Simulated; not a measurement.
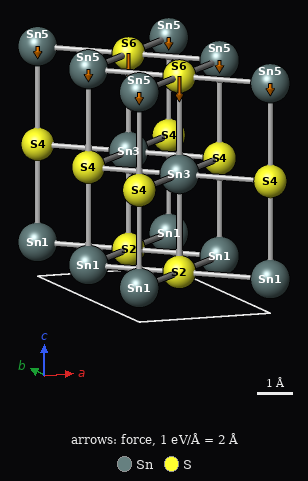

Starting geometry of a slab of composition SnS (cut from the Fm-3m phase) with the computed forces as orange arrows. The picture is a ball-and-stick view of the 1 × 2 repeat of the cell, outlined in the plane, without the vacuum, seen from a free direction.

Case: clean slab, lower half held. The slab is the (1 0 0) face of SnS. 2 atoms are held fixed.

Level of theory: DFT PBEsol, scalar-relativistic, plane waves, PAW. (plane-wave cutoff 420 eV; k-point mesh 7 × 7 × 1; occupations gaussian; smearing width 0.05 eV; no spin polarisation; dipole correction; atoms relaxed in a fixed cell; force threshold 0.03 eV/Å; at most 70 steps)

**Is this structure relaxed? If not, where do the atoms go?**

It isn't relaxed: the largest force vector, on S6, is 0.39 eV/Å. The atoms end up moving mostly along the starting forces (cosine between the two patterns 0.88). After 3 geometry steps the energy has fallen by 71.4 meV per cell of the calculation. Largest force component left free by the constraints: 0.39 eV/Å at the start, 0.014 eV/Å at the end. The largest move is that of S6, 0.24 Å along the normal (−c). By element the largest moves are S 0.24 Å, Sn 0.20 Å. The lattice vectors keep their values. Near-neighbour distances that change, for instance: Sn3–S6 2.870 → 2.741 Å, S2–Sn3 2.870 → 2.762 Å, S4–Sn5 2.870 → 2.771 Å.

A run of the PBEsol relaxation behind this (6 atoms in its input) took 32 s on 2 threads of Arm Neoverse V2, with a peak memory of 0.55 GiB. Launch command: `dft run input.yaml --threads 2 --pin off --max-ram 5120MiB --backend cpu --events-out ev --progress --plain --runs-dir out`. The host was shared with other jobs. The program was a development build.
